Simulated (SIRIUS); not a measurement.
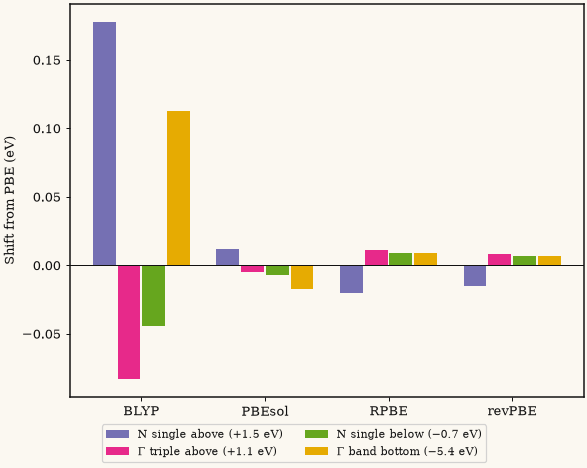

Levels near the Fermi level of bcc Zr, space group Im-3m (No. 229), 1 atom in the primitive cell (cubic a = 3.620 Å), a metal, by five methods on one cell, as shifts from PBE. Each level is counted from the Fermi level of its run and named by k point, degeneracy (spin aside) and side; the legend gives its PBE energy; the band bottom is the lowest valence level above the core-like shells.

Which method departs most from PBE, and how?

Answer. BLYP: it moves N single above by +0.18 eV, Γ triple above by −0.08 eV, N single below by −0.04 eV and Γ band bottom by +0.11 eV. At these levels the other methods stay within 0.02 eV of PBE.

How does the occupied bandwidth compare?

Answer. The Fermi level lies 5.26 eV (BLYP), 5.38 eV (PBE), 5.39 eV (PBEsol), 5.37 eV (RPBE) and 5.37 eV (revPBE) above the band bottom.

| method | N single above (eV) | Γ triple above (eV) | N single below (eV) | Γ band bottom (eV) |
| --- | --- | --- | --- | --- |
| BLYP | 1.65 | 0.99 | −0.72 | −5.26 |
| PBE | 1.47 | 1.07 | −0.67 | −5.38 |
| PBEsol | 1.49 | 1.06 | −0.68 | −5.39 |
| RPBE | 1.45 | 1.08 | −0.66 | −5.37 |
| revPBE | 1.46 | 1.08 | −0.67 | −5.37 |

Settings. BLYP: all-electron FP-LAPW, 10×10×10 k mesh, Fermi-Dirac smearing of 0.05 eV (SIRIUS). PBE: all-electron FP-LAPW, 10×10×10 k mesh, Fermi-Dirac smearing of 0.05 eV (SIRIUS). PBEsol: all-electron FP-LAPW, 10×10×10 k mesh, Fermi-Dirac smearing of 0.05 eV (SIRIUS 7.12.0). RPBE: all-electron FP-LAPW, 10×10×10 k mesh, Fermi-Dirac smearing of 0.05 eV (SIRIUS 7.12.0). revPBE: all-electron FP-LAPW, 10×10×10 k mesh, Fermi-Dirac smearing of 0.05 eV (SIRIUS 7.12.0). No run carries moments or holds spin-orbit coupling.

The k mesh is thin for a metal, so its Fermi level is uncertain. This isn't the form of Zr at room conditions, which is hcp. The Fermi levels are those of this mesh and smearing.

Wall times: PBEsol equation of state, 21 s; PBE equation of state, 22 s; RPBE equation of state, 24 s; BLYP equation of state, 24 s; revPBE equation of state, 24 s. They ran on one thread of Arm Neoverse V1. Each time covers all that its run computed. The hosts were shared with other jobs, which can slow a run.
